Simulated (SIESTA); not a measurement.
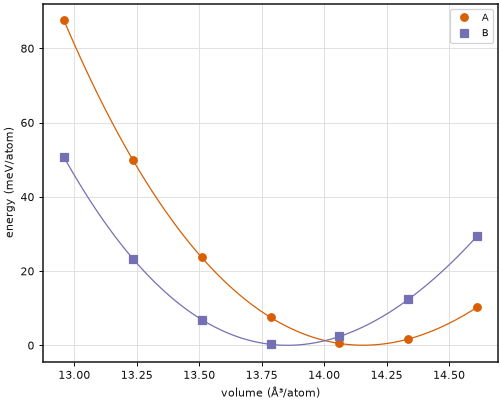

The figure compares two calculations of the energy against volume, each curve from its own zero. The first is for WO₃, space group Pm-3m (No. 221).

The cell holds 4 atoms.

How it was computed, with SIESTA 5.4.2: DFT in numerical atomic orbitals with pseudopotentials, no spin polarisation; energies at scaled volumes of the given cell, shape and fractions fixed, counted from the fit's minimum, third-order Birch-Murnaghan fit. Level: LDA.

- k mesh: 7×7×7
- occupations: Fermi–Dirac
- smearing width: 0.05 eV
- potentials: PseudoDojo 0.4 standard, converted to PSML, two zetas on semicore shells
- program settings: basis DZP, mesh cutoff 800 Ry

In the second, the level changes from LDA to PBEsol.

Which of A and B is the second calculation, and what did the change do?

A. The equilibrium volume rises from 13.85 to 14.16 Å³/atom (+2.2 %) and the bulk modulus falls from 249 to 236 GPa (−5.2 %).

For both, limits of the calculation: mulliken charges of long orbitals; short basis over semicore shells.

V0 and the bulk modulus come from third-order Birch–Murnaghan fits.

Timing: 16 timed runs behind this (inputs of 4 atoms) needed 34 s to 5.5 min of wall time each (median 42 s), on one thread of Arm Neoverse V2 or Intel Xeon 6975P-C (Granite Rapids). Among them: LDA single point (7 runs), 34 to 42 s each; PBEsol equation of state, 5.5 min. This isn't a like-for-like benchmark. The hosts were shared with other jobs.
